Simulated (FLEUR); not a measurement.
**MgO: 5 runs along one coordinate**

System: MgO (Fm-3m, 2 atoms in the cell).
Method: Kohn-Sham DFT of a periodic cell, r2SCAN, all-electron, no spin polarisation (FLEUR MaX-R8.1 (later development tree)).

The 5 runs differ only in the geometry, by an even scaling of the cell at fixed fractional positions. The structure derives from a Materials Project entry.

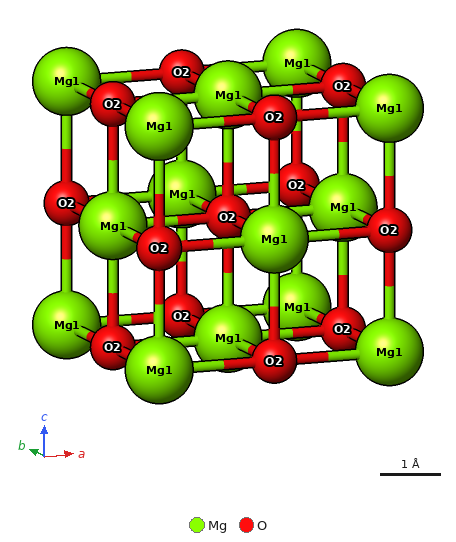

Figure 1. The structure of run 3 (ball-and-stick view of the cell 4 times as large as that of the calculation, set on its symmetry axes, seen slightly off an axis; atoms are numbered from 1 in the order of the input).

**Input of run 3**
```
<?xml version="1.0" encoding="UTF-8" standalone="no"?>
<fleurInput fleurInputVersion="0.39">
   <comment>
      MgO                                                                                                 
   </comment>
   <calculationSetup>
      <cutoffs Kmax="5.13" Gmax="15.9" GmaxXC="15.9" numbands="0"/>
      <scfLoop itmax="80" minDistance="0.0001" maxIterBroyd="30" imix="Anderson" alpha="0.05" precondParam="0.0" spinf="2.0" sdNocoIR="T"/>
      <coreElectrons ctail="F" frcor="F" kcrel="0" coretail_lmax="0"/>
      <xcFunctional name="LibXC" relativisticCorrections="F">
         <LibXCName exchange="mgga_x_r2scan" correlation="mgga_c_r2scan"/>
         <AuxGGA exchange="117" correlation="130"/>
      </xcFunctional>
      <magnetism jspins="1"/>
      <soc l_soc="F" theta="0.0" phi="0.0" spav="F"/>
      <expertModes spex="0" secvar="F"/>
      <geometryOptimization l_f="F" forcealpha="1.0" forcemix="BFGS" epsdisp="0.00001" epsforce="0.00001"/>
      <ldaU l_linMix="F" mixParam="0.05" spinf="1.0"/>
   </calculationSetup>
   <cell>
      <bzIntegration valenceElectrons="16.0" mode="hist" fermiSmearingEnergy="0.00183747">
         <kPointListSelection listName="default-1"/>
         <!-- k-points included here -->
         <xi:include xmlns:xi="http://www.w3.org/2001/XInclude" href="kpts.xml"> </xi:include>
      </bzIntegration>
      <!-- symmetry operations included here -->
      <xi:include xmlns:xi="http://www.w3.org/2001/XInclude" href="sym.xml"> </xi:include>
      <bulkLattice scale="1.0000000000">
         <bravaisMatrix>
            <row-1>    0.0000000000000000     3.9627583151077737     3.9627583151077737</row-1>
            <row-2>    3.9627583151077737     0.0000000000000000     3.9627583151077737</row-2>
            <row-3>    3.9627583151077737     3.9627583151077737     0.0000000000000000</row-3>
         </bravaisMatrix>
      </bulkLattice>
   </cell>
   <atomSpecies>
      <species name="Magnesium (Mg)" element="Mg" atomicNumber="12">
         <mtSphere radius="1.91" gridPoints="651" logIncrement="0.017"/>
         <atomicCutoffs lmax="8" lnonsphr="8"/>
         <electronConfig flipSpins="F">
            <coreConfig>(1s1/2)</coreConfig>
            <valenceConfig>(2s1/2) (2p1/2) (2p3/2) (3s1/2)</valenceConfig>
         </electronConfig>
         <energyParameters s="3" p="2" d="3" f="4"/>
         <lo type="SCLO" l="0" n="2" eDeriv="0"/>
         <lo type="HELO" l="1" n="3" eDeriv="0"/>
         <lo type="HELO" l="1" n="3" eDeriv="1"/>
         <lo type="SCLO" l="2" n="3" eDeriv="2"/>
         <lo type="SCLO" l="3" n="4" eDeriv="2"/>
      </species>
      <species name="Oxygen (O)" element="O" atomicNumber="8">
         <mtSphere radius="1.65" gridPoints="563" logIncrement="0.019"/>
         <atomicCutoffs lmax="8" lnonsphr="8"/>
         <electronConfig flipSpins="F">
            <coreConfig>(1s1/2)</coreConfig>
            <valenceConfig>(2s1/2) (2p1/2) (2p3/2)</valenceConfig>
            <stateOccupation state="(2p1/2)" spinUp="0.666667" spinDown="0.666667"/>
            <stateOccupation state="(2p3/2)" spinUp="1.333333" spinDown="1.333333"/>
         </electronConfig>
         <energyParameters s="2" p="2" d="3" f="4"/>
         <lo type="SCLO" l="0" n="2" eDeriv="2"/>
         <lo type="SCLO" l="1" n="2" eDeriv="2"/>
         <lo type="SCLO" l="2" n="3" eDeriv="2"/>
      </species>
   </atomSpecies>
   <atomGroups>
      <atomGroup species="Magnesium (Mg)">
         <relPos label="                   1">.0000000000 .0000000000 .0000000000</relPos>
         <force calculate="T" relaxXYZ="TTT"/>
      </atomGroup>
      <atomGroup species="Oxygen (O)">
         <relPos label="                   2">1.000/2.000 1.000/2.000 1.000/2.000</relPos>
         <force calculate="T" relaxXYZ="TTT"/>
      </atomGroup>
   </atomGroups>
   <output dos="F" band="F" slice="F">
      <checks vchk="F" cdinf="F"/>
      <bandDOS minEnergy="-.5*Htr" maxEnergy="0.5*Htr" sigma="0.015" storeEVData="T"/>
      <vacuumDOS vacdos="F" integ="F" star="F" nstars="0" locx1="0.0" locy1="0.0" locx2="0.0" locy2="0.0" nstm="0" tworkf="0.0"/>
      <unfoldingBand unfoldBand="F" supercellX="1" supercellY="1" supercellZ="1"/>
      <plotting iplot="0" polar="F">
         <plot TwoD="T" vec1="  1.0  0.0  0.0" vec2="  0.0  1.0  0.0" vec3="  0.0  0.0  1.0" zero="  0.0  0.0  0.0" file="plot"/>
      </plotting>
      <chargeDensitySlicing numkpt="0" minEigenval="0.0" maxEigenval="0.0" nnne="0" pallst="F"/>
      <specialOutput eonly="F"/>
      <moessbauerParams electricFieldGradient="T" isomerShift="T" coreHyperfine="T" valenceHyperfine="T"/>
      <magneticCircularDichroism mcd="F" energyLo="-10.0" energyUp="0.0"/>
   </output>
  <!-- We include the file relax.xml here to enable relaxations (see documentation) -->
  <xi:include xmlns:xi="http://www.w3.org/2001/XInclude" href="relax.xml"> <xi:fallback/> </xi:include>
</fleurInput>
```

Command:
```bash
inpgen -f crystal.txt -profile fastHighL; fleur_MPI
```

Lattice vectors (Å) and fractional positions of run 3:
```
   0.000000    2.097001    2.097001
   2.097001    0.000000    2.097001
   2.097001    2.097001    0.000000
Mg  0.000000  0.000000  0.000000
O   0.500000  0.500000  0.500000
```

Run 2 has the same physical settings and fractional positions; its lattice vectors (Å) are:
```
   0.000000    2.068660    2.068660
   2.068660    0.000000    2.068660
   2.068660    2.068660    0.000000
```

**Results, with one run withheld**

| run | volume per atom (Å³) | free energy per atom, from the lowest run given (meV) | gap on the mesh (eV) |
| --- | --- | --- | --- |
| 1 | 8.668 | 24.02 | 6.41 |
| 2 | 8.853 | ? | ? |
| 3 | 9.221 | 0.00 | 5.78 |
| 4 | 9.590 | 4.69 | 5.40 |
| 5 | 9.775 | 12.05 | 5.22 |

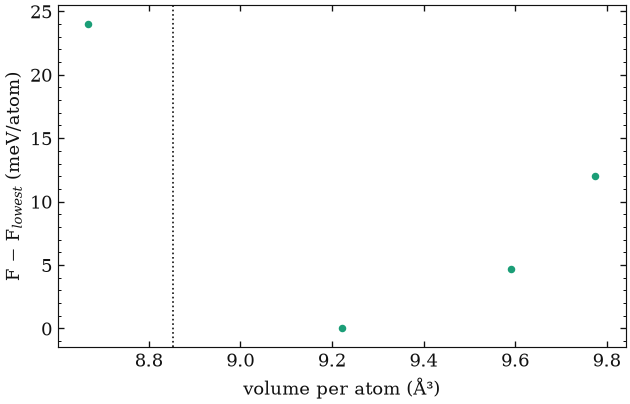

Figure 2. Free energy per atom of the runs given; the dotted line marks run 2.

What should run 2 give?

A quadratic polynomial in V^(−2/3) (the Birch–Murnaghan form), fitted to the 4 runs given, misses them by at most 0.03 meV per atom. With x = V^(−2/3) − 0.22617 Å⁻², it reads F = −0.22919 − 67.332 x + 2.1352e+05 x² (meV per atom). At run 2 it gives 11.28 meV per atom, and the run itself gives 11.35. The fit has its minimum at 9.287 Å³ per atom, where V d²F/dV² gives 168 GPa: the bulk modulus at this level, since symmetry fixes the shape and the positions. The gap on the mesh goes, without turning, from 6.41 eV in run 1 to 5.22 eV in run 5; run 2 has 6.19 eV. These are gaps of this functional on this mesh, which can miss the band edges; they aren't the measured gap.

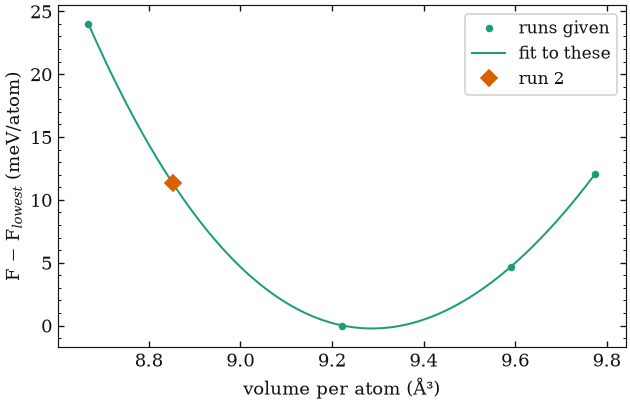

Figure 3. The fit and the withheld run.

**End of the output (run 2)**
```
[...]
The functional 'Perdew, Burke & Ernzerhof' is a correlation functional, it belongs to the 'GGA' family and is defined in the reference(s):
[1] J. P. Perdew, K. Burke, and M. Ernzerhof.,  Phys. Rev. Lett. 77, 3865 (1996)
[2] J. P. Perdew, K. Burke, and M. Ernzerhof.,  Phys. Rev. Lett. 78, 1396 (1997)
 Using same functional for VXC and EXC

 Iteration:    11   Distance:       0.02060972 me/bohr^3
The functional 'Hammer, Hansen, and Norskov' is an exchange functional, it belongs to the 'GGA' family and is defined in the reference(s):
[1] B. Hammer, L. B. Hansen, and J. K. Nørskov.,  Phys. Rev. B 59, 7413 (1999)
The functional 'Perdew, Burke & Ernzerhof' is a correlation functional, it belongs to the 'GGA' family and is defined in the reference(s):
[1] J. P. Perdew, K. Burke, and M. Ernzerhof.,  Phys. Rev. Lett. 77, 3865 (1996)
[2] J. P. Perdew, K. Burke, and M. Ernzerhof.,  Phys. Rev. Lett. 78, 1396 (1997)
 Using same functional for VXC and EXC

 Iteration:    12   Distance:       0.00193760 me/bohr^3
The functional 'Hammer, Hansen, and Norskov' is an exchange functional, it belongs to the 'GGA' family and is defined in the reference(s):
[1] B. Hammer, L. B. Hansen, and J. K. Nørskov.,  Phys. Rev. B 59, 7413 (1999)
The functional 'Perdew, Burke & Ernzerhof' is a correlation functional, it belongs to the 'GGA' family and is defined in the reference(s):
[1] J. P. Perdew, K. Burke, and M. Ernzerhof.,  Phys. Rev. Lett. 77, 3865 (1996)
[2] J. P. Perdew, K. Burke, and M. Ernzerhof.,  Phys. Rev. Lett. 78, 1396 (1997)
 Using same functional for VXC and EXC

 Iteration:    13   Distance:       0.00177637 me/bohr^3
The functional 'Hammer, Hansen, and Norskov' is an exchange functional, it belongs to the 'GGA' family and is defined in the reference(s):
[1] B. Hammer, L. B. Hansen, and J. K. Nørskov.,  Phys. Rev. B 59, 7413 (1999)
The functional 'Perdew, Burke & Ernzerhof' is a correlation functional, it belongs to the 'GGA' family and is defined in the reference(s):
[1] J. P. Perdew, K. Burke, and M. Ernzerhof.,  Phys. Rev. Lett. 77, 3865 (1996)
[2] J. P. Perdew, K. Burke, and M. Ernzerhof.,  Phys. Rev. Lett. 78, 1396 (1997)
 Using same functional for VXC and EXC

 Iteration:    14   Distance:       0.00003571 me/bohr^3

 ********************************************************************
 Run finished successfully
 Stop message:
   all done
 ********************************************************************
```

Time and hardware: 5 timed runs behind this (r2SCAN equation of state; inputs of 2 atoms) took 50 to 59 s of wall time each (median 54 s), on one thread of Arm Neoverse N1. The hosts were shared, so the times are rough.
